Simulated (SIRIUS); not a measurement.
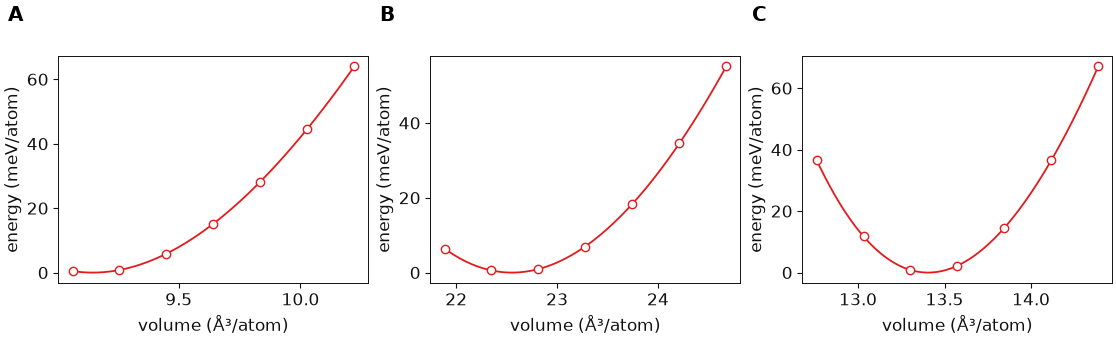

Each panel shows the energy against volume for one of these solids: CuO, P-6m2 (No. 187); Ru, P6_3/mmc (No. 194); Zr, P6_3/mmc (No. 194).

Calculation (SIRIUS 7.12.0): all-electron LAPW DFT, no spin polarisation; energies at scaled volumes of the given cell, shape and fractions fixed, counted from the fit's minimum, third-order Birch-Murnaghan fit. Level: WC.

> Match the panels to the solids.

A is CuO (energy from 0.50 meV/atom to 64.04 meV/atom, V0 9.147 Å³/atom, B0 200 GPa); B is Zr (energy from 0.66 meV/atom to 55.12 meV/atom, V0 22.55 Å³/atom, B0 99.9 GPa); C is Ru (energy from 0.89 meV/atom to 67.06 meV/atom, V0 13.4 Å³/atom, B0 343 GPa).

For CuO, limits of the calculation: coarse k mesh; the atomic fractions, and in a volume scan the shape, are frozen while scaling, which makes layered, chain and framework solids too stiff.

For Ru, limits of the calculation: the atomic fractions, and in a volume scan the shape, are frozen while scaling, which makes layered, chain and framework solids too stiff.

For Zr, limits of the calculation: the atomic fractions, and in a volume scan the shape, are frozen while scaling, which makes layered, chain and framework solids too stiff.

Run times: 3 timed runs behind this (WC equation of state; inputs of 2 atoms) took 3.5 to 9.3 min of wall time each, on 1 to 2 threads of Arm Neoverse V2 or Intel Xeon at 2.5 GHz (Skylake/Cascade Lake). The hosts were shared with other jobs, which can slow a run.
